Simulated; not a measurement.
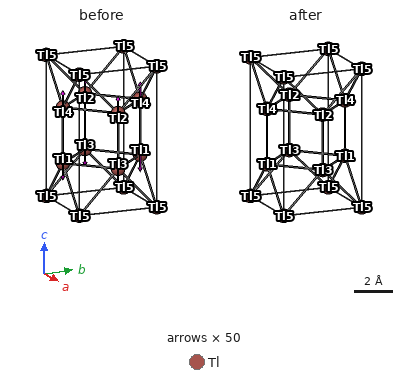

The structure of a crystal of Tl (a generated structure, set up in P4/mmm) before (left) and after (right) a relaxation, at one scale. The purple arrows give the displacements (the part carried along by the change of the cell is left out), 50 times their true length.

The picture is a ball-and-stick view of the cell of the calculation, seen slightly off an axis.

Case: K → Tl on all its sites, cell and atoms relaxed.

The calculation used DFT PBEsol, scalar-relativistic, plane waves, PAW. (plane-wave cutoff 420 eV; k-point mesh 8 × 8 × 6; occupations gaussian; smearing width 0.1 eV; no spin polarisation; cell and atoms relaxed; force threshold 0.01 eV/Å; at most 60 steps)

Summarise the run.

The largest moves relative to the cell, 0.020 Å, are those of Tl1, Tl2, Tl3 and Tl4. Tl2 goes along +c. Cell: a = b 4.521 → 4.559 Å (+0.8 %), c 7.836 → 7.700 Å (−1.7 %). Volume −0.1 %. Some distances before and after: Tl1–Tl5 3.277 → 3.246 Å, Tl1–Tl3 3.197 → 3.223 Å, Tl1–Tl4 3.093 → 3.078 Å. The space group stays P4/mmm (No. 123). The energy falls by 4.9 meV per cell of the calculation in 2 accepted moves (4 points after the start). Largest force component: 0.0069 eV/Å at the start, 0.0046 eV/Å at the end. The pressure goes from −0.02 to −0.02 GPa. The line search rejected the trial step at point 2 of the run, counted from 0. The SCF was repeated once at an unchanged geometry on a basis and grid sized afresh for the cell, which shifted the energy by less than 0.05 meV per cell of the calculation at most. Cost: 2.3 min on 1 thread of Arm Neoverse V1, on a shared host, peak memory 0.63 GiB.
